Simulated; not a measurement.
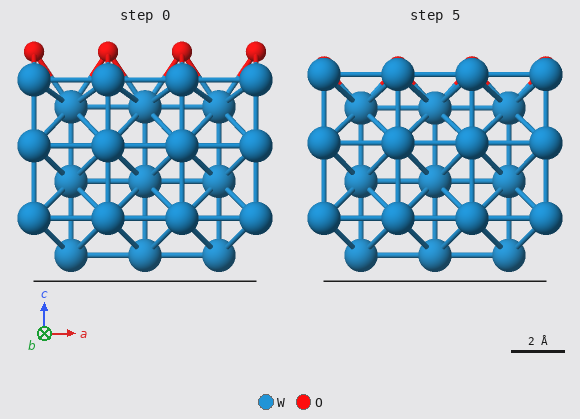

The structure of a slab of composition W6O (cut from the Fm-3m phase) before (left) and after (right) a constrained relaxation, at one scale.

A ball-and-stick model of the 3 × 2 repeat of the cell, outlined in the plane, without the vacuum, seen along the b axis.

Case: O put at a bridge W-W site. The slab is the (1 1 0) face of W with O on it. 3 atoms are held fixed.

These are results of DFT r2SCAN, scalar-relativistic, plane waves, PAW, not measurements. Settings: plane-wave cutoff 500 eV; k-point mesh 10 × 7 × 1; occupations gaussian; smearing width 0.1 eV; no spin polarisation; dipole correction; atoms relaxed in a fixed cell; force threshold 0.03 eV/Å; at most 70 steps.

Question: Describe what moved and what it gained.

Answer: The O atom moves most: 0.56 Å along the normal (−c). By element the largest moves are O 0.56 Å, W 0.21 Å. The cell stays as it was. Among the contacts that change: O–W 2.549 → 2.137 Å, O–W 2.281 → 2.032 Å, W–W 2.669 → 2.777 Å, W–W 2.786 → 2.891 Å. Bond angles that change, for instance: W–O–W 123.5° → 162.6°, W–O–W 66.8° → 83.5°, W–O–W 67.7° → 83.3°. After 5 geometry steps the energy has fallen by 1.983 eV per cell of the calculation. The largest force component left free by the constraints goes from 4.5 to 0.019 eV/Å.

Limits of the set-up: the periodic images lie only 2.8 Å apart, so the values are limited by the cell's size.

Cost: the r2SCAN relaxation behind this (7 atoms in its input) needed 3.5 min (wall time) on 2 threads of Intel Xeon 6975P-C (Granite Rapids), with a peak memory of 1.3 GiB. Launch command: `dft run input.yaml --threads 2 --pin off --max-ram 5120MiB --backend cpu --events-out ev --progress --plain --runs-dir out`. The host was shared with other jobs. The program was a development build.
